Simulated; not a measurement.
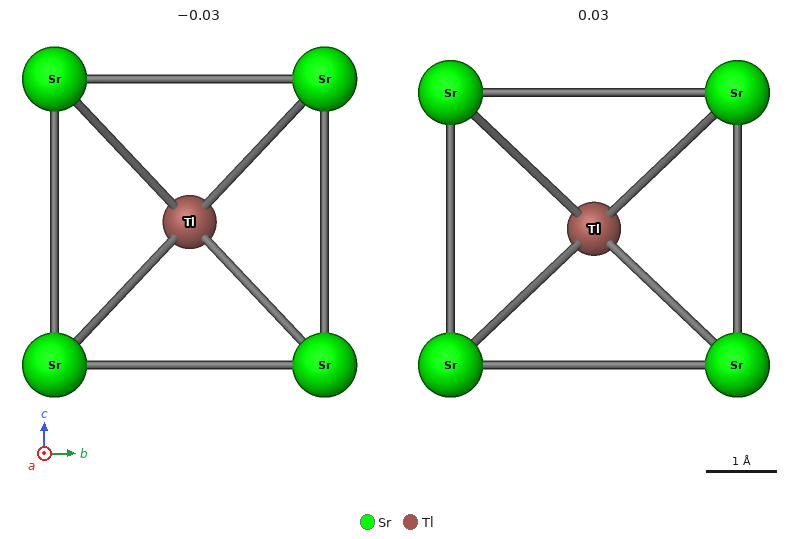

Crystalline SrTl (set up in Pm-3m), under biaxial strain in the a–b plane (c relaxed, atoms fixed by symmetry), with energies (extrapolated to zero smearing) counted from the relaxed crystal, which is the row at zero. The picture shows the first and the last member. A ball-and-stick model of the cell of the calculation, seen along the a axis.

Computed with an electronic-structure code: DFT PBEsol, scalar-relativistic, plane waves, PAW. Set-up: plane-wave cutoff 420 eV; k-point mesh 14 × 14 × 14; occupations gaussian; smearing width 0.1 eV; no spin polarisation; force threshold 0.008 eV/Å.

```
strain  energy (meV/atom)  a (Å)  c (Å)
 −0.03               9.88  3.901  4.131
 −0.02                  ?      ?      ?
 −0.01               1.10  3.981  4.052
   0.0               0.00  4.021  4.021
  0.01               1.26  4.062  3.990
  0.02               4.84  4.102  3.963
  0.03              10.60  4.142  3.936
```

Fill in the missing row.

A parabola through three neighbouring rows (−0.03, −0.01, 0.0) gives, with Lagrange weights, (0.3333)(9.88) + (1.0000)(1.10) + (−0.3333)(0.00) = 4.39 meV/atom. The calculation gives 4.39 meV/atom (a = 3.941 Å, c = 4.090 Å). The estimate is right to the digits shown. From the first member to the last: Sr–Sr 3.901 → 4.142 Å, Sr–Sr 4.131 → 3.936 Å, Sr–Tl 3.446 → 3.529 Å.

The whole series:

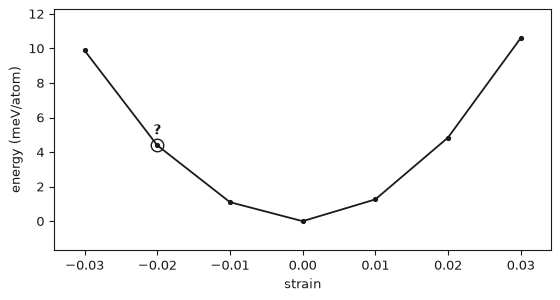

Whether another phase lies lower wasn't checked.

Wall-clock times with 2 atoms in the input, where recorded: PBEsol single point, 6.7 s on one thread of Arm Neoverse V1; PBEsol cell relaxation (6 runs), 29 to 33 s each on one thread of Intel Xeon 6975P-C (Granite Rapids). Launch command: `dft run input.yaml --threads 1 --pin off --max-ram 2560MiB --backend cpu --events-out ev --progress --plain --runs-dir out`. Each time covers all that its run computed. The hosts were shared, and the program was a development build.
